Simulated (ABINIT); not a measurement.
Phonon calculation of MnS (part 3 of 3)

The same run, continued: MnS (F-43m, 2 atoms in the cell); Kohn-Sham DFT of a periodic cell, LDA, PseudoDojo NC SR LDA v0.4.1 standard, spin-polarised (ABINIT 10.8.3); cutoff 1251.72 eV, 4×4×4 k-mesh, fermi-dirac of 0.05 eV, collinear spins. The structure derives from a Materials Project entry.

Geometry of the input (Å; fractional positions):
```
0.0000  2.4735  2.4735
2.4735  0.0000  2.4735
2.4735  2.4735  0.0000
Mn 0.0000  0.0000  0.0000
S  0.7500  0.7500  0.7500
```

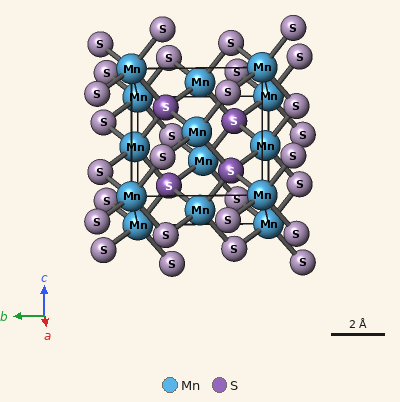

Fig. 1: The structure as given in the input (ball-and-stick view of the cell 4 times as large as that of the calculation, set on its symmetry axes, seen at an oblique angle; neighbours outside the cell are drawn fainter). An atom can appear more than once, as a periodic image.

**What the program printed, continued**
```
 Exchange-correlation functional for the present dataset will be:
  LDA: Perdew-Wang 92 LSD fit to Ceperley-Alder data - ixc=7
  J.P.Perdew and Y.Wang, PRB 45, 13244 (1992)

 Real(R)+Recip(G) space primitive vectors, cartesian coordinates (Bohr,Bohr^-1):
 R(1)=  0.0000000  4.6741684  4.6741684  G(1)= -0.1069709  0.1069709  0.1069709
 R(2)=  4.6741684  0.0000000  4.6741684  G(2)=  0.1069709 -0.1069709  0.1069709
 R(3)=  4.6741684  4.6741684  0.0000000  G(3)=  0.1069709  0.1069709 -0.1069709
 Unit cell volume ucvol=  2.0424107E+02 bohr^3
 Angles (23,13,12)=  6.00000000E+01  6.00000000E+01  6.00000000E+01 degrees
 setup1 : take into account q-point for computing boxcut.

 getcut: wavevector=  0.0000  0.0000  0.0000  ngfft=  45  45  45
         ecut(hartree)=     46.000   => boxcut(ratio)=   2.18016
--------------------------------------------------------------------------------

 ==>  initialize data related to q vector <==

 The list of irreducible perturbations for this q vector is:
    1)    idir= 1    ipert=   1
    2)    idir= 1    ipert=   2

================================================================================

 The perturbation idir=   2  ipert=   1 is
 symmetric of a previously calculated perturbation.
 So, its SCF calculation is not needed.

 The perturbation idir=   3  ipert=   1 is
 symmetric of a previously calculated perturbation.
 So, its SCF calculation is not needed.

 The perturbation idir=   2  ipert=   2 is
 symmetric of a previously calculated perturbation.
 So, its SCF calculation is not needed.

 The perturbation idir=   3  ipert=   2 is
 symmetric of a previously calculated perturbation.
 So, its SCF calculation is not needed.

--------------------------------------------------------------------------------
 Perturbation wavevector (in red.coord.)   0.000000  0.000000  0.000000
 Perturbation : displacement of atom   1   along direction   1
 Found     2 symmetries that leave the perturbation invariant.
 symkpt : the number of k-points, thanks to the symmetries,
 is reduced to    72 .

--------------------------------------------------------------------------------

--------------------------------------------------------------------------------

 dfpt_looppert : total number of electrons, from k and k+q
  fully or partially occupied states are    2.100000E+01 and    2.100000E+01.
 Initialisation of the first-order wave-functions :
  ireadwf=   0

--- !BeginCycle
iteration_state: {dtset: 2, }
solver: {iscf: 7, nstep: 80, nline: 4, wfoptalg: 0, }
tolerances: {tolvrs: 1.00E-08, }
...

     iter   2DEtotal(Ha)        deltaE(Ha) residm    vres2    difmagsph maxmagsph
-ETOT  1   34.514542225512     -1.081E+04 4.453E+01 1.027E+05 2.476E-04 2.476E-04
 ETOT  2   8.2728346522961     -2.624E+01 8.124E-02 8.373E+03 2.102E-04 3.745E-05
 ETOT  3   6.6537019659097     -1.619E+00 5.295E-03 6.466E+02 2.256E-04 2.306E-04
 ETOT  4   6.5666334552132     -8.707E-02 5.697E-04 1.020E+02 8.894E-04 6.587E-04
 ETOT  5   6.5526583593544     -1.398E-02 1.371E-04 2.483E+01 3.172E-03 2.513E-03
 ETOT  6   6.5564251485046      3.767E-03 2.028E-05 5.681E+01 7.222E-03 4.708E-03
 ETOT  7   6.5482559669160     -8.169E-03 3.153E-06 1.469E+00 5.333E-03 6.253E-04
 ETOT  8   6.5479640044593     -2.920E-04 7.058E-07 4.659E-02 6.235E-04 2.964E-06
 ETOT  9   6.5479444937025     -1.951E-05 7.341E-08 6.241E-03 1.482E-05 1.665E-05
 ETOT 10   6.5479417152872     -2.778E-06 1.052E-08 2.166E-04 6.949E-06 9.705E-06
 ETOT 11   6.5479416261276     -8.916E-08 1.510E-09 7.582E-06 3.776E-06 5.928E-06
 ETOT 12   6.5479416238411     -2.286E-09 1.810E-10 4.384E-07 1.895E-06 4.033E-06
 ETOT 13   6.5479416240048      1.637E-10 1.320E-11 5.288E-08 1.500E-06 2.534E-06
 ETOT 14   6.5479416240412      3.638E-11 1.752E-12 1.121E-08 7.157E-07 1.818E-06
 ETOT 15   6.5479416240612      2.001E-11 1.264E-13 2.476E-09 5.710E-07 1.247E-06

 At SCF step   15       vres2   =  2.48E-09 < tolvrs=  1.00E-08 =>converged.
 Integrated electronic and magnetization densities in atomic spheres:
 ------------------------------------------------------------------------------------------------------------
 Radius=ratsph(iatom), smearing ratsm=  0.0000. Diff(up-dn)=approximate z local magnetic moment.
    Atom    Radius    up_density   dn_density  Total(up+dn)  Diff(up-dn)
    1 Mn   2.00000    -0.000001     0.000001      0.000000    -0.000001
    2  S   2.00000     0.000000    -0.000000     -0.000000     0.000000
 ------------------------------------------------------------------------------------------------------------
  Sum:                -0.000001     0.000001      0.000000    -0.000001
 Total magnetization (from the atomic spheres):               -0.000001
 Total magnetization (exact up - dn):                         -0.000001

================================================================================

 ----iterations are completed or convergence reached----

 Mean square residual over all n,k,spin=   84.432E-17; max=  12.644E-14

 2DEtotal=    0.6547941624E+01 Ha. Also 2DEtotal=    0.178178568648E+03 eV
    (2DErelax=   -1.0833520167E+04 Ha. 2DEnonrelax=    1.0840068109E+04 Ha)
    (  non-var. 2DEtotal :    6.5479505692E+00 Ha)

--------------------------------------------------------------------------------
 Perturbation wavevector (in red.coord.)   0.000000  0.000000  0.000000
 Perturbation : displacement of atom   2   along direction   1
 Found     2 symmetries that leave the perturbation invariant.
 symkpt : the number of k-points, thanks to the symmetries,
 is reduced to    72 .

--------------------------------------------------------------------------------

--------------------------------------------------------------------------------

 dfpt_looppert : total number of electrons, from k and k+q
  fully or partially occupied states are    2.100000E+01 and    2.100000E+01.
 Initialisation of the first-order wave-functions :
  ireadwf=   0

--- !BeginCycle
iteration_state: {dtset: 2, }
solver: {iscf: 7, nstep: 80, nline: 4, wfoptalg: 0, }
tolerances: {tolvrs: 1.00E-08, }
...

     iter   2DEtotal(Ha)        deltaE(Ha) residm    vres2    difmagsph maxmagsph
-ETOT  1   8.4538250935986     -3.006E+02 2.876E+00 1.609E+04 1.849E-05 1.849E-05
 ETOT  2   6.8803594702169     -1.573E+00 1.180E-01 2.260E+03 2.201E-05 1.584E-05
 ETOT  3   6.6062712465552     -2.741E-01 3.167E-03 3.882E+02 7.906E-05 6.322E-05
 ETOT  4   6.5504791373369     -5.579E-02 7.110E-04 1.579E+01 3.227E-04 2.595E-04
 ETOT  5   6.5483094042083     -2.170E-03 7.748E-05 3.362E+00 1.239E-03 9.797E-04
 ETOT  6   6.5480328497866     -2.766E-04 2.108E-06 2.823E+00 2.035E-03 1.055E-03
 ETOT  7   6.5476602416577     -3.726E-04 1.854E-07 2.184E-01 1.284E-03 2.294E-04
 ETOT  8   6.5476111987340     -4.904E-05 4.844E-08 3.396E-03 2.388E-04 9.423E-06
 ETOT  9   6.5476104958388     -7.029E-07 2.207E-08 3.006E-04 6.681E-06 2.742E-06
 ETOT 10   6.5476104242857     -7.155E-08 1.164E-09 1.867E-05 6.336E-07 2.109E-06
 ETOT 11   6.5476104204796     -3.806E-09 2.710E-10 5.729E-07 7.901E-07 1.318E-06
 ETOT 12   6.5476104203823     -9.732E-11 1.778E-11 9.505E-08 4.084E-07 9.100E-07
 ETOT 13   6.5476104203634     -1.887E-11 2.479E-12 1.355E-08 3.330E-07 5.771E-07
 ETOT 14   6.5476104203648      1.364E-12 1.646E-13 3.642E-09 1.948E-07 3.822E-07

 At SCF step   14       vres2   =  3.64E-09 < tolvrs=  1.00E-08 =>converged.
 Integrated electronic and magnetization densities in atomic spheres:
 ------------------------------------------------------------------------------------------------------------
 Radius=ratsph(iatom), smearing ratsm=  0.0000. Diff(up-dn)=approximate z local magnetic moment.
    Atom    Radius    up_density   dn_density  Total(up+dn)  Diff(up-dn)
    1 Mn   2.00000    -0.000000     0.000000     -0.000000    -0.000000
    2  S   2.00000     0.000000    -0.000000      0.000000     0.000000
 ------------------------------------------------------------------------------------------------------------
  Sum:                -0.000000     0.000000     -0.000000    -0.000000
 Total magnetization (from the atomic spheres):               -0.000000
 Total magnetization (exact up - dn):                         -0.000000

================================================================================

 ----iterations are completed or convergence reached----

 Mean square residual over all n,k,spin=   12.857E-16; max=  16.459E-14

 2DEtotal=    0.6547610420E+01 Ha. Also 2DEtotal=    0.178169556137E+03 eV
    (2DErelax=   -3.0251286083E+02 Ha. 2DEnonrelax=    3.0906047125E+02 Ha)
    (  non-var. 2DEtotal :    6.5476108833E+00 Ha)

================================================================================

 ---- first-order wavefunction calculations are completed ----

 ==> Compute Derivative Database <==

  Dynamical matrix, in cartesian coordinates,
   if specified in the inputs, asr has been imposed
     j1       j2             matrix element
  dir pert dir pert     real part    imaginary part

   1    1   1    1         0.1498457247        -0.0000000000
   1    1   1    2        -0.1498457247         0.0000000000

   2    1   2    1         0.1498457247         0.0000000000
   2    1   2    2        -0.1498457247        -0.0000000000

   3    1   3    1         0.1498457247         0.0000000000
   3    1   3    2        -0.1498457247        -0.0000000000

   1    2   1    1        -0.1498456325        -0.0000000000
   1    2   1    2         0.1498456325         0.0000000000

   2    2   2    1        -0.1498456325         0.0000000000
   2    2   2    2         0.1498456325        -0.0000000000

   3    2   3    1        -0.1498456325         0.0000000000
   3    2   3    2         0.1498456325        -0.0000000000

  Phonon wavevector (reduced coordinates) :  0.00000  0.00000  0.00000
 Phonon energies in Hartree :
   0.000000E+00  0.000000E+00  0.000000E+00  2.014897E-03  2.014897E-03
   2.014897E-03
 Phonon frequencies in cm-1    :
   0.000000E+00  0.000000E+00  0.000000E+00  4.422187E+02  4.422187E+02
   4.422187E+02

== END DATASET(S) ==============================================================
================================================================================

 -outvars: echo values of variables after computation  --------
            acell      6.6102724026E+00  6.6102724026E+00  6.6102724026E+00 Bohr
           etotal1    -1.1989149821E+02
           etotal2     6.5476104204E+00
            fcart1    -0.0000000000E+00 -0.0000000000E+00 -0.0000000000E+00
                      -0.0000000000E+00 -0.0000000000E+00 -0.0000000000E+00
            fcart2     0.0000000000E+00  0.0000000000E+00  0.0000000000E+00
                       0.0000000000E+00  0.0000000000E+00  0.0000000000E+00
            rprim      0.0000000000E+00  7.0710678120E-01  7.0710678120E-01
                       7.0710678120E-01  0.0000000000E+00  7.0710678120E-01
                       7.0710678120E-01  7.0710678120E-01  0.0000000000E+00
           strten1     2.4286199343E-04  2.4286199343E-04  2.4286199343E-04
                       0.0000000000E+00  0.0000000000E+00  0.0000000000E+00
           strten2     0.0000000000E+00  0.0000000000E+00  0.0000000000E+00
                       0.0000000000E+00  0.0000000000E+00  0.0000000000E+00
           xangst      0.0000000000E+00  0.0000000000E+00  0.0000000000E+00
                       3.7101951262E+00  3.7101951262E+00  3.7101951262E+00
             xred      0.0000000000E+00  0.0000000000E+00  0.0000000000E+00
                       7.5000000000E-01  7.5000000000E-01  7.5000000000E-01
 Calculation completed.
```

**File anaddb.abo**
```
.Version 10.8.3 of ANADDB
================================================================================

 -outvars_anaddb: echo values of input variables ----------------------

 Miscellaneous information :
       eivec         1
         asr         2
      chneut         0
 First list of wavevector (reduced coord.) :
       nph1l         1
       qph1l
                     0.00000000E+00  0.00000000E+00  0.00000000E+00    1.000E+00

================================================================================

 read the DDB information and perform some checks

  ==== Info on the Cryst% object ====
 Real(R)+Recip(G) space primitive vectors, cartesian coordinates (Bohr,Bohr^-1):
 R(1)=  0.0000000  4.6741684  4.6741684  G(1)= -0.1069709  0.1069709  0.1069709
 R(2)=  4.6741684  0.0000000  4.6741684  G(2)=  0.1069709 -0.1069709  0.1069709
 R(3)=  4.6741684  4.6741684  0.0000000  G(3)=  0.1069709  0.1069709 -0.1069709
 Unit cell volume ucvol=  2.0424107E+02 bohr^3
 Angles (23,13,12)=  6.00000000E+01  6.00000000E+01  6.00000000E+01 degrees
 Time-reversal symmetry is present
 Reduced atomic positions [iatom, xred, symbol]:
    1)    0.0000000  0.0000000  0.0000000  Mn
    2)    0.7500000  0.7500000  0.7500000   S

 DDB file with 3 blocks has been read.

================================================================================

 Treat the first list of vectors

  Phonon wavevector (reduced coordinates) :  0.00000  0.00000  0.00000
 Phonon energies in Hartree :
   0.000000E+00  0.000000E+00  0.000000E+00  2.014897E-03  2.014897E-03
   2.014897E-03
 Phonon frequencies in cm-1    :
   0.000000E+00  0.000000E+00  0.000000E+00  4.422187E+02  4.422187E+02
   4.422187E+02

 Eigendisplacements
 (will be given, for each mode : in cartesian coordinates
   for each atom the real part of the displacement vector,
   then the imaginary part of the displacement vector - absolute values smaller than 1.0d-7 are set to zero)
  Mode number    1   Energy    0.000000E+00
 Attention : low frequency mode.
   (Could be unstable or acoustic mode)
   1  0.00000000E+00  0.00000000E+00 -2.51101996E-03
      0.00000000E+00  0.00000000E+00  0.00000000E+00
   2  0.00000000E+00  0.00000000E+00 -2.51102073E-03
      0.00000000E+00  0.00000000E+00  0.00000000E+00
  Mode number    2   Energy    0.000000E+00
 Attention : low frequency mode.
   (Could be unstable or acoustic mode)
   1  0.00000000E+00  2.51101995E-03  0.00000000E+00
      0.00000000E+00  0.00000000E+00  0.00000000E+00
   2  0.00000000E+00  2.51102073E-03  0.00000000E+00
      0.00000000E+00  0.00000000E+00  0.00000000E+00
  Mode number    3   Energy    0.000000E+00
 Attention : low frequency mode.
   (Could be unstable or acoustic mode)
   1  2.51101996E-03  0.00000000E+00  0.00000000E+00
      0.00000000E+00  0.00000000E+00  0.00000000E+00
   2  2.51102073E-03  0.00000000E+00  0.00000000E+00
      0.00000000E+00  0.00000000E+00  0.00000000E+00
  Mode number    4   Energy    2.014897E-03
   1  0.00000000E+00  0.00000000E+00  1.91838634E-03
      0.00000000E+00  0.00000000E+00  0.00000000E+00
   2  0.00000000E+00 -1.26417617E-07 -3.28673274E-03
      0.00000000E+00  0.00000000E+00  0.00000000E+00
  Mode number    5   Energy    2.014897E-03
   1  4.94106676E-07 -1.91838627E-03  0.00000000E+00
      0.00000000E+00  0.00000000E+00  0.00000000E+00
   2 -8.46543033E-07  3.28673263E-03 -1.26394166E-07
      0.00000000E+00  0.00000000E+00  0.00000000E+00
  Mode number    6   Energy    2.014897E-03
   1  1.91838627E-03  4.94104632E-07  0.00000000E+00
      0.00000000E+00  0.00000000E+00  0.00000000E+00
   2 -3.28673263E-03 -8.46539532E-07  0.00000000E+00
      0.00000000E+00  0.00000000E+00  0.00000000E+00

 Analysis of degeneracies and characters (maximum tolerance=1.00E-06 a.u.)
 For each vibration mode, or group of modes if degenerate,
 the characters are given for each symmetry operation (see the list in the log file).
 Symmetry characters of vibration mode #   1
       degenerate with vibration modes #   2 to    3
  3.0 -1.0 -1.0 -1.0  1.0 -1.0  1.0 -1.0 -0.0  0.0 -0.0  0.0  1.0 -1.0 -1.0  1.0
 -0.0 -0.0  0.0  0.0  1.0  1.0 -1.0 -1.0
 Symmetry characters of vibration mode #   4
       degenerate with vibration modes #   5 to    6
  3.0 -1.0 -1.0 -1.0  1.0 -1.0  1.0 -1.0 -0.0  0.0 -0.0  0.0  1.0 -1.0 -1.0  1.0
 -0.0 -0.0  0.0  0.0  1.0  1.0 -1.0 -1.0

================================================================================

 anaddb : the run completed successfully.
```

**Results in brief**

```tsv
quantity	value
outcome	converged
space group (tolerance 0.01 Å)	F-43m (216)
electrons treated	21
free energy	−3262.4139 eV
Fermi energy	8.103 eV
net moment of the cell	−0.33 μB
pressure	−7.15 GPa
largest force (length of the vector)	under 0.001 eV/Å
hardware	4 threads of Intel Xeon (Granite Rapids), 128 GiB of memory available, shared host
wall time	3 min (CPU time 12 min)
peak memory	0.84 GiB
```

**Remarks**

Points of doubt noted for this run: k mesh coarse for metal response. The k-point mesh may be coarse for a cell of this size, so the results may not be converged.
